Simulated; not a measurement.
System: Ta2N, space group P-3m1, 3 atoms in the cell.

```
Ta N
1.0
     3.07363    0.00000    0.00000
    -1.53681    2.66184    0.00000
     0.00000    0.00000    4.89483
Ta N
2 1
Direct
  0.66667 0.33333 0.74310
  0.33333 0.66667 0.25690
  0.00000 0.00000 0.00000
```

Method: DFT r2SCAN, scalar-relativistic, plane waves, PAW, no spin polarisation, 15×15×10 k mesh, 500 eV cutoff, Gaussian smearing of 0.1 eV.

What does the calculation give for the electronic structure? The path is Γ–M–K–Γ–A–L–H–A|L–M|H–K.

A metal: bands cross the Fermi level along this path. At K the nearest levels lie 2.95 eV below and 1.41 eV above the Fermi level. The density of states at the Fermi level is about 1.2 per eV and cell (mean within 0.25 eV), or 0.39 per atom. By projected weight, the states within 0.3 eV of the Fermi level are Ta almost alone.

The electron count is odd and the run has no spin polarisation, so a magnetic state may lie lower. Spin-orbit coupling is left out, which matters for Ta.

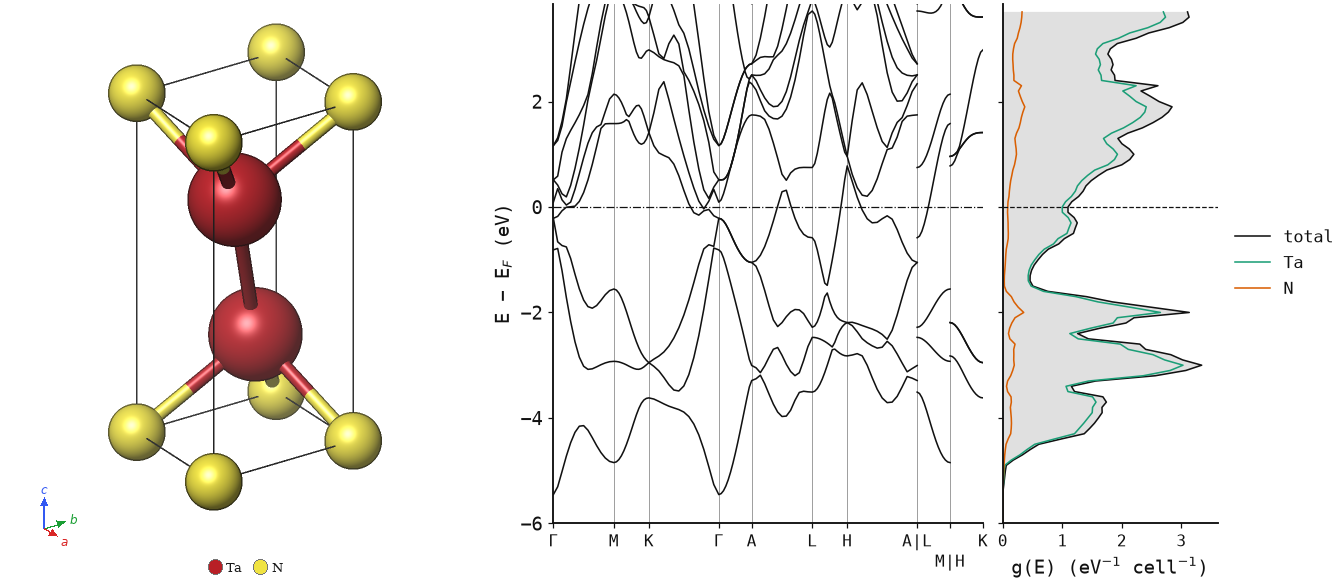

Band structure and density of states, beside the structure. Energies are counted from the Fermi level. The partial curves are projected on Löwdin-orthogonalised atomic shells.

Cost: the r2SCAN single point behind this (3 atoms in its input) needed 63 s of wall time on one thread of Intel Xeon 6975P-C (Granite Rapids). The command was `dft run input.yaml --threads 1 --pin off --max-ram 2560MiB --backend cpu --events-out ev --progress --plain --runs-dir out`. The host was shared with other jobs. The program was a development build.
